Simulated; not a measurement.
System InGaP₂ (space group R3m, No. 160); source of the atomic positions: the end point of a relaxation with DFT PBE, scalar-relativistic, plane waves, PAW.

```
CELL_PARAMETERS angstrom
4.05334 0.00000 0.00000
-2.02667 3.51029 0.00000
0.00000 0.00000 19.93598
ATOMIC_POSITIONS crystal
In 0.33333 0.66667 0.16614
Ga 0.66667 0.33333 0.33311
P 0.66667 0.33333 0.21384
P 0.33333 0.66667 0.03690
In 0.00000 0.00000 0.49947
Ga 0.33333 0.66667 0.66645
P 0.33333 0.66667 0.54718
P 0.00000 0.00000 0.37024
In 0.66667 0.33333 0.83281
Ga 0.00000 0.00000 0.99978
P 0.00000 0.00000 0.88051
P 0.66667 0.33333 0.70357
```

Bonds are taken as Ga–P below 2.8 Å and In–P below 2.9 Å; no other contact counts. The graph is simplified in the usual way: terminal and isolated atoms are pruned, two-connected atoms become edges.

Derive the underlying net.

The result is a uninodal 4-connected, three-periodic net: In, Ga and P are 4-connected nodes. It is the dia net, known from diamond, zinc blende and cristobalite. It is a single net, without interpenetration.

```csv
node,links,point symbol,coordination sequence
"In, Ga and P",4,6^6,4 12 24 42 64 92 124 162
```

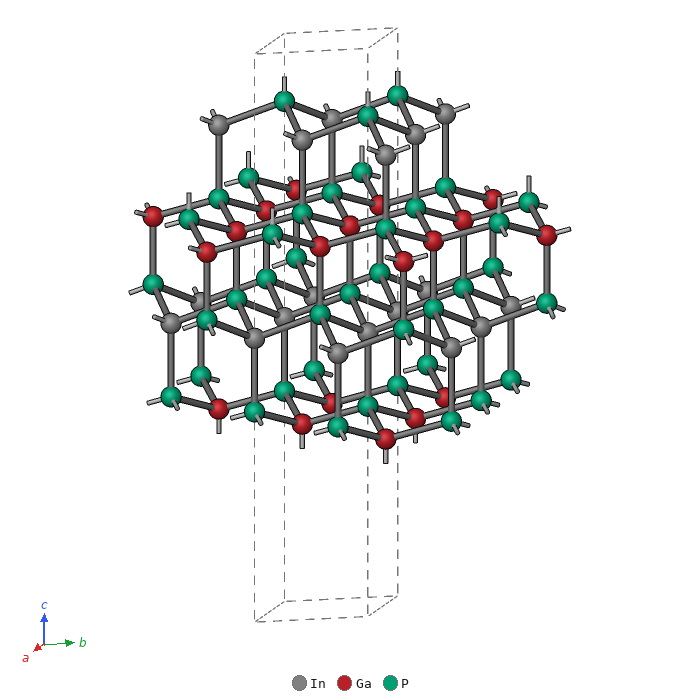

Nodes are coloured by element. Edges to nodes outside the piece are drawn as stubs.

Time and hardware: a run of the PBE cell relaxation behind this (4 atoms in its input) took 58 s on 2 threads of Intel Xeon 6975P-C (Granite Rapids), with a peak memory of 0.7 GiB. Command: `dft run input.yaml --threads 2 --pin off --max-ram 6144MiB --backend cpu --events-out ev --progress --plain --runs-dir out`. The host was shared, so the time is rough. The program was a development build.
